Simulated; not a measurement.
# A point defect in SnO2: what the electrons do

Supercell: a = 9.11 Å, b = 9.11 Å, c = 9.11 Å, α = 117.38°, β = 101.73°, γ = 109.68°.

These are results of an electronic-structure code, DFT PBE, scalar-relativistic, plane waves, PAW, not measurements.

Core electrons are frozen (PAW), so the maps are meaningful between the atoms, not at the nuclei.

### 1. The defect

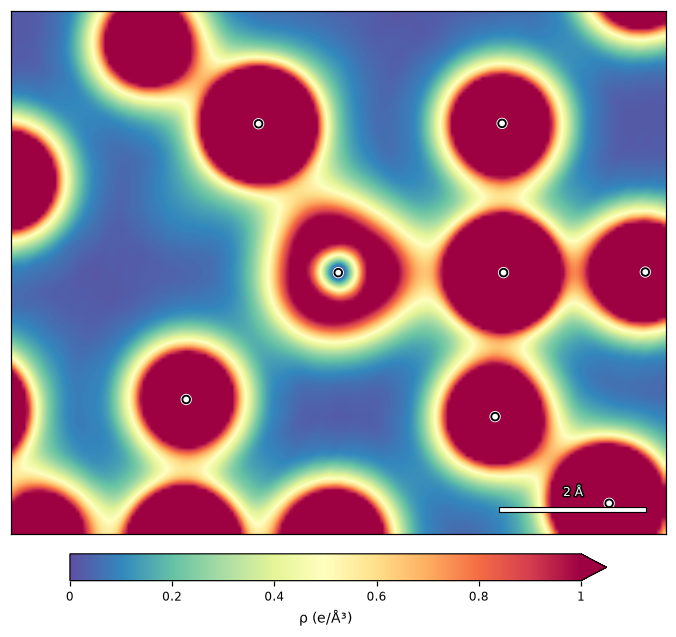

A point defect in SnO2, in a 48-site supercell (relaxed): valence pseudo-density, on a plane through the defect site (centre) and two of its neighbours; periodic copies of the defect may show near the edges. Circles mark nuclei.

Host space group Pbcn; k mesh 2×2×2, Gaussian smearing of 0.05 eV; spin-polarised. The host cell comes from a database of computed structures, not from a measurement. Periodic copies of the defect are only 9.1 Å apart, so its states may overlap. The defect started at one place with small seeded moments; other sites and spin states weren't tried.

Which defect is it: S on an oxygen site, an oxygen vacancy or interstitial H?

S on an oxygen site: the site holds an atom whose density differs from that of its host twins. Counted by group, the number of valence electrons is unchanged (the map also holds the semicore shells that the PAW files keep).

### 2. States near the Fermi level

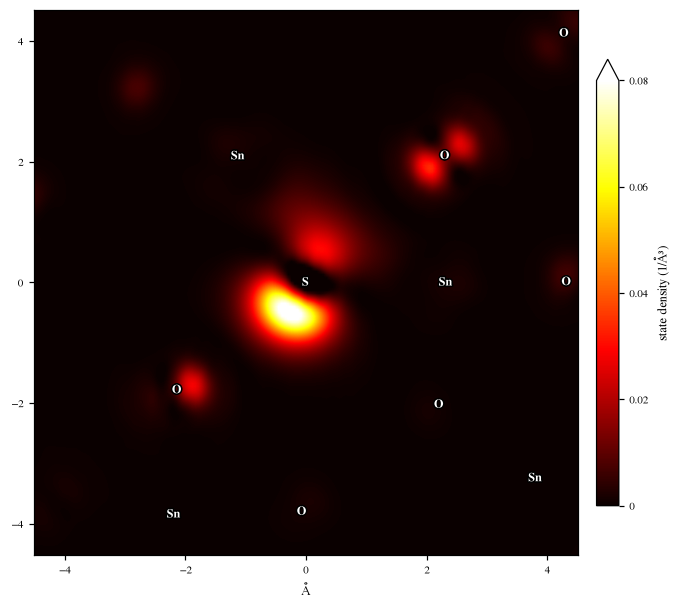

S on an oxygen site in SnO2 (48-site supercell, relaxed). Density of the Kohn–Sham states between −0.50 and −0.40 eV from the Fermi level (set midway between the highest filled and lowest empty level), scaled to one electron: a map on a plane through the defect site (centre) and two of its neighbours; periodic copies of the defect may show near the edges.

Describe this state.

The summed density of these states is localised: about 75 % of it stands above the even share that like atoms far from the site hold, and about 40 % lies on the four atoms within 2.4 Å of the site, out of 48. The largest shares are on the S atom at the site (40 %), one O atom 2.7 Å from the site (25 %) and one O atom 3.2 Å from the site (under 10 %).
Shares are sums over atomic cells sized by the Bader volumes.
Projected on a minimal set of atomic orbitals, a measure other than the cells, its character is O 2p (55 %) and S 3p (40 %).
The window holds 2 spin-orbitals, filled.
The perfect supercell's gap on this k mesh is 1.4 eV (semilocal functionals narrow gaps, and a coarse mesh can miss the band edges).

### 3. Changing the charge

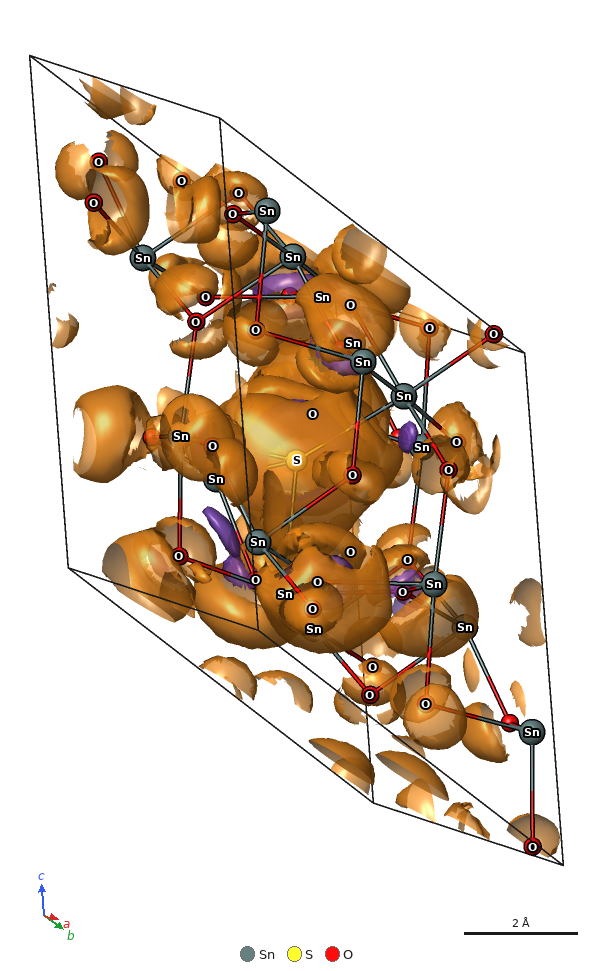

*S on an oxygen site in SnO2 (48-site supercell, charge +1 at the neutral defect's positions). Change of density from the neutral defect, for each electron removed, positive where density is lost: orange surfaces at +0.003 and purple ones at −0.003 1/Å³, in the supercell (defect at the centre) seen slightly off an axis (the regions close to the nuclei are left out). Cores are masked to 0.9 Å (Sn), 0.7 Å (S) and 0.6 Å (O).*

Host space group Pbcn; k mesh 2×2×2, Gaussian smearing of 0.05 eV; spin-polarised; the charge is compensated by a uniform background, with no correction for the cell's size. The S atom has relaxed 0.5 Å away from where it was put; distances are from its end position. The host cell comes from a database of computed structures, not from a measurement. Periodic copies of the defect are only 9.1 Å apart, so its states may overlap. The defect started at one place with small seeded moments; other sites and spin states weren't tried.

Where does the charge come from or go?

The map is the change of the whole density, so it holds the host's screening as well as the carrier: about 25 % of it stands above the even share that like atoms far from the site hold, and about 20 % lies on the four atoms within 2.4 Å of the site, out of 48. The largest shares are on the S atom at the site (15 %) and one O atom 2.7 Å from the site (10 %).
- Shares are sums over atomic cells sized by the Bader volumes.
- The moment goes from 0.0 to 1.0 μB.
- The moment changes by about one μB, so the electron removed is of one spin; this alone doesn't say whether it belongs to the defect or to a host band.

Run times: 3.5 min (neutral defect), 14 s (perfect supercell), 4.2 min (state densities) and 3.6 min (charged defect), on 4 threads of Arm Neoverse V1, on a shared host.
